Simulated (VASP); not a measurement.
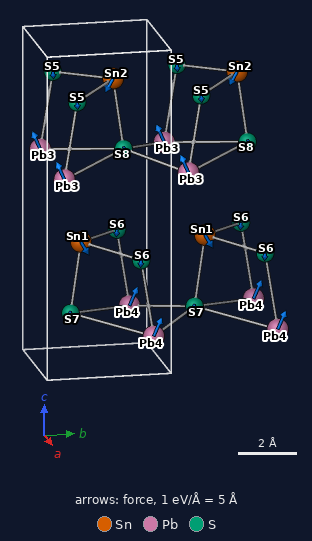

Starting geometry of crystalline SnPbS2 (set up in Pmc2_1) with the computed forces as blue arrows. A ball-and-stick model of the cell of the calculation, repeated 1 × 2 × 1 with one cell outlined, seen from a free direction.

The run lets cell and atoms move.

Level of theory: Kohn-Sham DFT of a periodic cell, PBEsol, VASP PAW PBE potentials, recommended (VASP 6.6.1).

The input:
```
PREC = Accurate
ENCUT = 600
EDIFF = 1E-6
ISMEAR = 0
SIGMA = 0.03
LREAL = False
LASPH = True
NELM = 80
ALGO = Normal
ISIF = 3
LWAVE = False
LCHARG = False
GGA = PS
IBRION = 2
NSW = 90
EDIFFG = -0.01
KPAR = 4
```

Command:
```bash
cat potpaw_PBE.64/Sn_d/POTCAR potpaw_PBE.64/Pb_d/POTCAR potpaw_PBE.64/S/POTCAR > POTCAR
mpirun -np 4 vasp_std > vasp.out
```

Q: Is this structure relaxed? If not, where do the atoms go?

A: It isn't relaxed: the largest force vector, on Pb atoms, is 0.15 eV/Å. Measured relative to the changing cell, the final displacements run against the starting forces (cosine between the two patterns −0.58). The largest moves relative to the cell, 0.090 Å, are those of S5 and S6. S5 goes along [0 −3 1]. By element the largest moves are S 0.090 Å, Pb 0.054 Å, Sn 0.032 Å. Cell: a 4.100 → 4.067 Å (−0.8 %), b 4.425 → 4.220 Å (−4.6 %), c 11.702 → 11.344 Å (−3.1 %). Volume −8.3 %. Near-neighbour distances that change, for instance: Pb3–S8 3.291 → 3.112 Å, Sn1–S7 2.588 → 2.560 Å, Pb3–S5 2.820 → 2.803 Å, Pb3–S8 (another image) 2.819 → 2.812 Å. Among the angles between lasting bonds that change: Sn1–S6–Pb4 100.3° → 97.7°. The space group stays Pmc2_1 (No. 26). The energy falls by 20.7 meV per atom in 16 geometry steps. The largest force component goes from 0.14 to 0.0099 eV/Å. The pressure goes from −2.85 to 0.00 GPa. It ran on 4 threads of AMD EPYC 7R13 Processor (Zen 3), with other jobs on the host.

The PBEsol cell relaxation behind this (8 atoms in its input) took 45 min of wall time on 4 MPI ranks of AMD EPYC 7R13 (Zen 3). The machine was shared with other jobs, which can slow a run.
